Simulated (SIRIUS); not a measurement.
**A series of single points on Cu₃N**

System: Cu₃N (Pm-3m, 4 atoms in the cell).
Method: Kohn-Sham DFT of a periodic cell, PBEsol, dojo-sr-pbesol-0.4.1-standard, no spin polarisation (SIRIUS 7.12.0).

The 7 runs differ only in the geometry, by an even scaling of the cell at fixed fractional positions. The structure derives from an entry of the Crystallography Open Database.

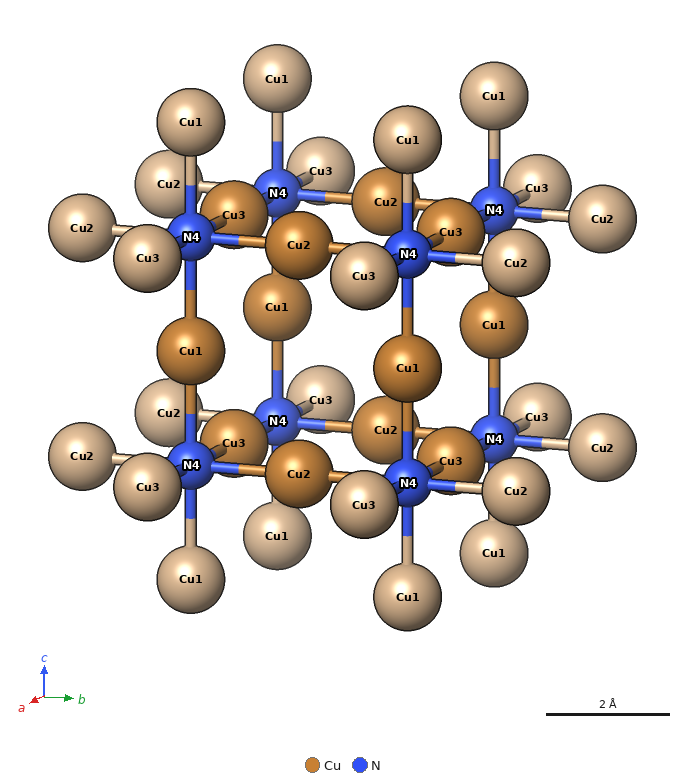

Figure 1. The structure of run 4 (ball-and-stick view of the cell of the calculation, seen slightly off an axis; neighbours outside the cell are drawn fainter; atoms are numbered from 1 in the order of the input). An atom can appear more than once, as a periodic image.

## Input of run 4
```
{
  "control": {
    "processing_unit": "cpu",
    "verbosity": 2,
    "num_bands_to_print": 43,
    "print_forces": true,
    "print_stress": true
  },
  "parameters": {
    "electronic_structure_method": "pseudopotential",
    "xc_functionals": ["XC_GGA_X_PBE_SOL", "XC_GGA_C_PBE_SOL"],
    "gk_cutoff": 9.6,
    "pw_cutoff": 19.2,
    "ngridk": [7, 7, 7],
    "shiftk": [0, 0, 0],
    "smearing": "fermi_dirac",
    "smearing_width": 0.0018374661,
    "num_bands": 43,
    "num_mag_dims": 0,
    "num_dft_iter": 100,
    "energy_tol": 1e-08,
    "density_tol": 1e-06
  },
  "iterative_solver": {
    "type": "davidson",
    "min_tolerance": 1e-10
  },
  "mixer": {
    "type": "anderson",
    "beta": 0.7,
    "max_history": 8
  },
  "settings": {
    "tol_ne": 1e-10,
    "pseudo_grid_cutoff": 6.5
  },
  "unit_cell": {
    "lattice_vectors": [
      [1.0, 0.0, 0.0],
      [0.0, 1.0, 0.0],
      [0.0, 0.0, 1.0]
    ],
    "lattice_vectors_scale": 7.1941873565,
    "atom_coordinate_units": "lattice",
    "atom_types": ["Cu", "N"],
    "atom_files": {
      "N": "N.json",
      "Cu": "Cu.json"
    },
    "atoms": {
      "Cu": [
        [0.0, 0.0, 0.5],
        [0.0, 0.5, 0.0],
        [0.5, 0.0, 0.0]
      ],
      "N": [
        [0.0, 0.0, 0.0]
      ]
    }
  }
}
```

Command:
```bash
upf_to_json N.upf
upf_to_json Cu.upf
OMP_NUM_THREADS=4 sirius.scf --input=sirius.json --output=out.json --task=0
```

Run 6 has the same physical settings and fractional positions; its lattice vectors (Å) are:
```
   3.857098    0.000000    0.000000
   0.000000    3.857098    0.000000
   0.000000    0.000000    3.857098
```

## Results, with one run withheld

| run | volume per atom (Å³) | free energy per atom, from the lowest run given (meV) | pressure (GPa) | gap on the mesh (eV) |
| --- | --- | --- | --- | --- |
| 1 | 12.966 | 4.49 | 4.17 | 0.84 |
| 2 | 13.242 | 0.00 | 1.05 | 0.88 |
| 3 | 13.518 | 0.56 | −1.71 | 0.91 |
| 4 | 13.794 | 5.61 | −4.17 | 0.94 |
| 5 | 14.070 | 14.64 | −6.35 | 0.97 |
| 6 | 14.346 | ? | ? | ? |
| 7 | 14.622 | 42.95 | −10.00 | 1.02 |

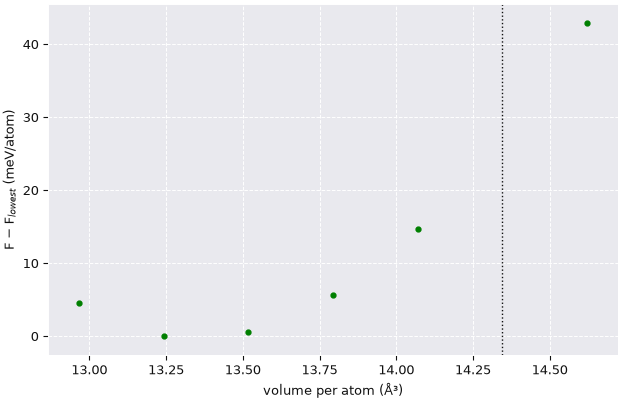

Figure 2. Free energy per atom of the runs given; the dotted line marks run 6.

Fit the runs given and predict run 6.

A cubic polynomial in V^(−2/3) (the Birch–Murnaghan form), fitted to the 6 runs given, misses them by under 0.01 meV per atom. With x = V^(−2/3) − 0.17479 Å⁻², it reads F = 3.099 − 2339.9 x + 3.9459e+05 x² + 7.9787e+05 x³ (meV per atom). At run 6 it gives 27.22 meV per atom, and the run itself gives 27.23. The slope of the fit gives a pressure −dF/dV of −8.25 GPa there, and the run prints −8.28 GPa. The fit has its minimum at 13.346 Å³ per atom, where V d²F/dV² gives 135 GPa: the bulk modulus at this level, since symmetry fixes the shape and the positions. The gap on the mesh goes, without turning, from 0.84 eV in run 1 to 1.02 eV in run 7; run 6 has 1.00 eV. These are gaps of this functional on this mesh, which can miss the band edges; they aren't the measured gap.

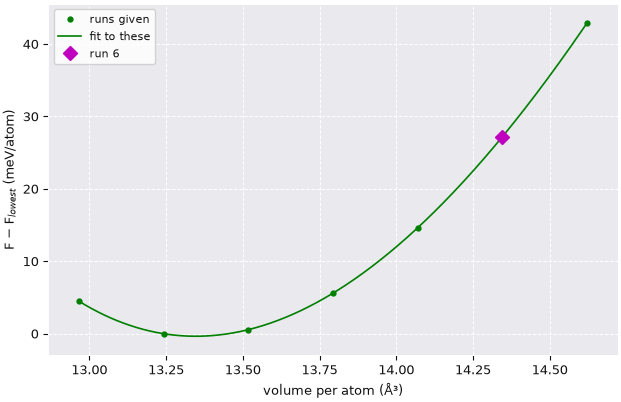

Figure 3. The fit and the withheld run.

## Some lines of the output (run 6)
```
[...]
[find] band gap (eV)                  :       0.99512284
[find] Efermi                         :       0.40881278
[find] Total energy                   :    -578.66429242 (Ha),   -1157.32858484 (Ry)
[find] Free energy (E-TS)             :    -578.66429269 (Ha),   -1157.32858538 (Ry)
[find] band gap (eV)                  :       0.99506179
[find] Efermi                         :       0.40881437
[find] Total energy                   :    -578.66429243 (Ha),   -1157.32858485 (Ry)
[find] band gap (eV)                  :       0.99515232
[find] Efermi                         :       0.40881073
[find] Free energy (E-TS)             :    -578.66429269 (Ha),   -1157.32858539 (Ry)
[find] band gap (eV)                  :       0.99513326
[find] Efermi                         :       0.40881172
[find] band gap (eV)                  :       0.99513431
[find] Efermi                         :       0.40881173
```

Timing: 7 timed runs behind this (PBEsol single point; inputs of 4 atoms) took 58 to 72 s of wall time each (median 63 s), on 4 threads of Intel Xeon at 2.5 GHz (Skylake/Cascade Lake). The hosts were shared, so the times are rough.
